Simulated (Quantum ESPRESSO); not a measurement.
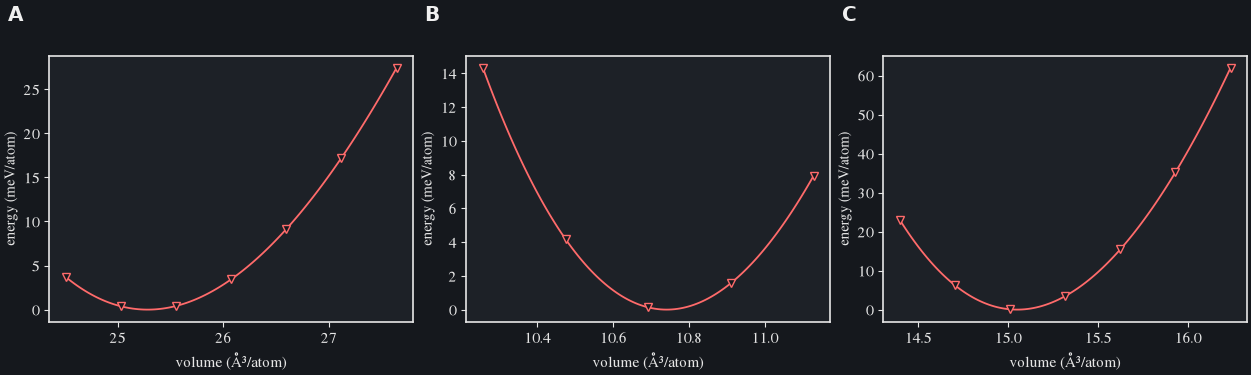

Each panel shows the energy against volume for one of these solids: CrCuO₂, R-3m (No. 166); MnBr₂, P-3m1 (No. 164); Ta₂Co, I4/mcm (No. 140).

How it was computed, with Quantum ESPRESSO 7.5: plane-wave DFT, collinear spins; energies at scaled volumes of the given cell, shape and fractions fixed, counted from the fit's minimum, third-order Birch-Murnaghan fit. Level: PBEsol, collinear spin.

**Which panel belongs to which solid?**

A is MnBr₂ (energy from 0.37 meV/atom to 27.44 meV/atom, V0 25.28 Å³/atom, B0 47.2 GPa); B is CrCuO₂ (energy from 0.14 meV/atom to 14.33 meV/atom, V0 10.74 Å³/atom, B0 193 GPa); C is Ta₂Co (energy from 0.08 meV/atom to 62.00 meV/atom, V0 15.05 Å³/atom, B0 242 GPa).

For CrCuO₂, limits of the calculation: shape and atomic fractions are frozen while scaling, which makes layered, chain and framework solids too stiff.

For MnBr₂, limits of the calculation: shape and atomic fractions are frozen while scaling, which makes layered, chain and framework solids too stiff.

For Ta₂Co, limits of the calculation: shape and atomic fractions are frozen while scaling, which makes layered, chain and framework solids too stiff.

Run times: 3 timed runs behind this (PBEsol equation of state; inputs of 3 to 6 atoms) took 5.9 to 45 min of wall time each, on 2 MPI ranks of various Arm Neoverse and Intel Xeon processors. Launch command: `OMP_NUM_THREADS=1 mpirun -n 2 pw.x -nk 2 -in pw.in > pw.out`. The hosts were shared with other jobs, which can slow a run.
